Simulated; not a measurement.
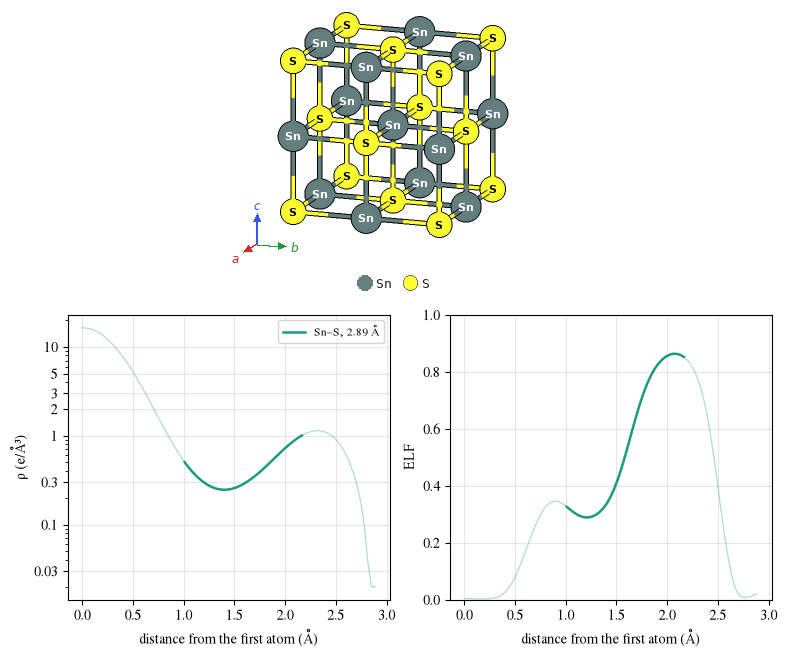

SnS. Valence charge density (pseudo) and ELF along straight lines between neighbouring atoms. Thin, pale parts lie inside the atomic spheres. The structure is drawn too.

Space group Fm-3m.

Level of theory: DFT PBEsol, scalar-relativistic, plane waves, PAW.

The density is the valence pseudo-density of a PAW calculation; it isn't the true density close to the nuclei.

```
Sn S
1.0
     5.77224    0.00000    0.00000
     0.00000    5.77224    0.00000
     0.00000    0.00000    5.77224
Sn S
4 4
Direct
  0.50000 0.00000 0.00000
  0.00000 0.50000 0.00000
  0.00000 0.00000 0.50000
  0.50000 0.50000 0.50000
  0.00000 0.00000 0.00000
  0.50000 0.50000 0.00000
  0.50000 0.00000 0.50000
  0.00000 0.50000 0.50000
```

Q: What can be read from the curves?

A: Sn–S (2.89 Å): ρ at the midpoint is about 0.25 e/Å³; the ELF peaks at about 0.85 in the valence shell of S, 0.8 Å from its nucleus, and drops to about 0.30 between the two atoms.

Run time: the PBEsol cell relaxation behind this (2 atoms in its input) took 11 s on one thread of Intel Xeon at 2.5 GHz (Skylake/Cascade Lake), with a peak memory of 0.34 GiB. The host was shared, and the program was a development build.
